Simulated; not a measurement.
System: SnO (a slab or sheet, periodic in two directions).

Starting cell:
```xyz
4
Lattice="3.8207 0.0000 0.0000 0.0000 3.8207 0.0000 0.0000 0.0000 30.6344" Properties=species:S:1:pos:R:3 pbc="T T T"
Sn    3.8201    3.8201   14.1352
O     3.8201    1.9098   15.3172
O     1.9098    3.8201   15.3172
Sn    1.9097    1.9098   16.4992
```

Method: a free-standing sheet in an external electric field along +c, atoms held, the sheet is isolated along c, plane waves with PAW datasets, Γ-centred k mesh. Level: PBE with D3(BJ), no spin polarisation.

wave cutoff 420 eV; k mesh 6×6×1; occupations Gaussian; smearing width 0.02 eV; cell kind slab; boundary isolated.

What does the calculation give for the energy change against field along the normal? The field along the normal takes the values −0.20, 0.00, 0.10, 0.20, 0.35 V/Å.

A parabola through the points at small field, E = −pF − αF²/2, gives a polarisability α of 0.39 e·Å²/V per cell and a dipole p of 0.000 e·Å, zero within the fit. Among the computed points the energy change is highest at 0.00 V/Å and falls on both sides, to −7.87 meV/cell at −0.20 V/Å and −24.13 meV/cell at 0.35 V/Å, as the field polarises the system.

| field along the normal (V/Å) | energy change (meV/cell) |
| --- | --- |
| −0.20 | −7.87 |
| 0.00 | 0.00 |
| 0.10 | −1.97 |
| 0.20 | −7.87 |
| 0.35 | −24.13 |

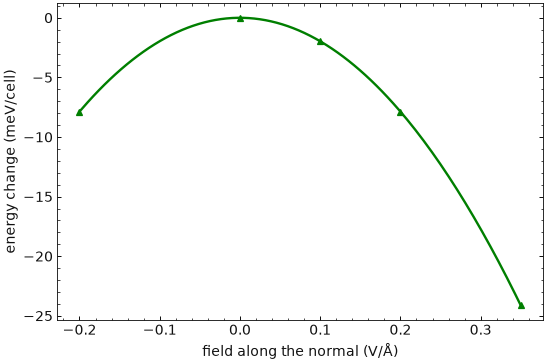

Limits of the calculation: structure snapped to symmetry; xc potential rough in thin density.

Timing: 4 timed runs behind this (PBE+D3(BJ) single point; inputs of 4 atoms) needed 5.1 to 5.7 s of wall time each, on 2 threads of AMD EPYC 9R45 (Zen 5). Launch command: `dft run input.yaml --threads 2 --pin off --max-ram 5120MiB --backend cpu --events-out ev --progress --plain --runs-dir out`. The hosts were shared, and the program was a development build.
